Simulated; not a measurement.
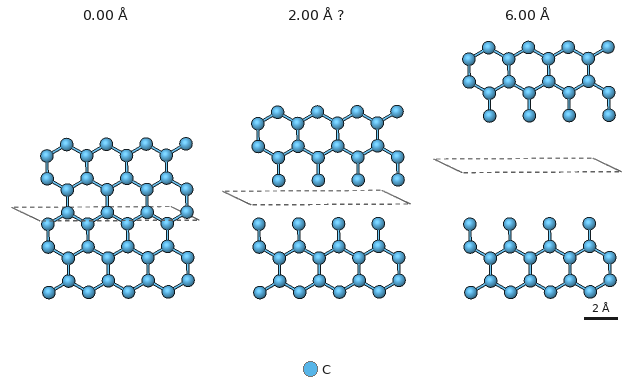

A scan of a crystal of C (P6/mmm): the crystal is pulled apart rigidly along the normal of the (1 0 1) plane of the conventional cell, at a cut between a plane of C below and one of C above, 0.69 Å apart. One cut stands in each cell, which starts 10.3 Å high; nothing is relaxed, and the dashed outline marks the cut. A ball-and-stick model of the layers on both sides of the cut, seen from the side, nearly along the cut plane.

Computed with DFT PBEsol, scalar-relativistic, plane waves, PAW. Settings: plane-wave cutoff 420 eV; k-point mesh 7 × 24 × 6; occupations gaussian; smearing width 0.15 eV; no spin polarisation. Energies (free energies at the smearing named) are counted from the relaxed crystal.

| opening (Å) | ΔE per area (J/m²) |
| --- | --- |
| 0.00 | 0.00 |
| 0.50 | 2.74 |
| 1.00 | 6.56 |
| 2.00 | ? |
| 3.00 | 7.26 |
| 6.00 | 7.25 |

Question: Estimate the missing energy from the other rows, and compare with the calculation.

Answer: A straight line between the two neighbours gives 6.91 J/m². A cubic through the four nearest rows (0.50, 1.00, 3.00, 6.00) gives, with Lagrange weights, (−0.5818)(2.74) + (1.2000)(6.56) + (0.4000)(7.26) + (−0.0182)(7.25) = 9.05 J/m². The calculation gives 7.35 J/m², so the cubic is 1.70 J/m² too high and the straight line 0.44 J/m² too low, as the curve bends downwards here. The cubic misses by much of the step between rows, so the curve changes faster here than four points can follow.

The whole profile:

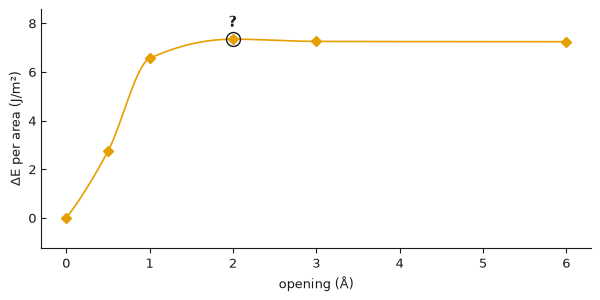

Timing: 6 of the runs behind this (PBEsol single point; inputs of 10 atoms) took 3.1 to 5.5 min of wall time each (median 4.2 min), on 2 threads of Arm Neoverse N1. Launch command: `dft run input.yaml --threads 2 --pin off --max-ram 5120MiB --backend cpu --events-out ev --progress --plain --runs-dir out`. The hosts were shared, so the times are rough. The program was a development build.
